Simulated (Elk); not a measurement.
The coordinates of a crystal:

```cif
data_structure
_symmetry_space_group_name_H-M 'F m -3 m'
_symmetry_Int_Tables_number 225
_cell_length_a 4.0300
_cell_length_b 4.0300
_cell_length_c 4.0300
_cell_angle_alpha 90.000
_cell_angle_beta 90.000
_cell_angle_gamma 90.000
_cell_volume 65.45
loop_
_atom_site_label
_atom_site_type_symbol
_atom_site_symmetry_multiplicity
_atom_site_Wyckoff_symbol
_atom_site_fract_x
_atom_site_fract_y
_atom_site_fract_z
_atom_site_occupancy
Mo1 Mo 4 a 0.00000 0.00000 0.00000 1
```

Q: Describe what this structure looks like.

A: The element is molybdenum. Its lattice is face-centred cubic, its space group Fm-3m (No. 225). Prototype: face-centred cubic (Cu type). The cell holds four atoms. Each Mo has twelve Mo in a cuboctahedral arrangement at 2.85 Å. The bonds build a three-dimensional framework.

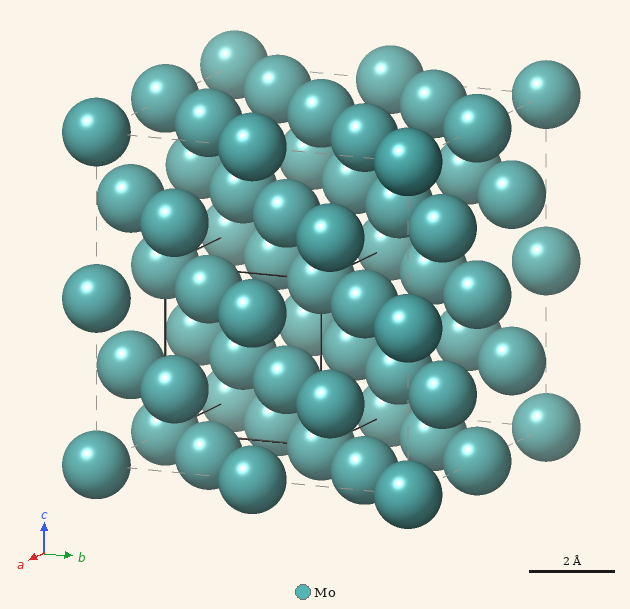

The figure gives a spheres-only picture of the atoms, viewed slightly off an axis. Shown are 2×2×2 repeats of the conventional unit cell, one of them outlined in solid lines. Colours: molybdenum teal.

Starting structure: a structure as deposited in the Crystallography Open Database. Earlier steps of the study may have refined or changed the cell and positions. It was the input of a calculation with Elk.

The Elk run behind this took 10 s of wall time on one thread of Arm Neoverse V1. Command: `OMP_NUM_THREADS=1 elk`. The host was shared, so the time is rough.
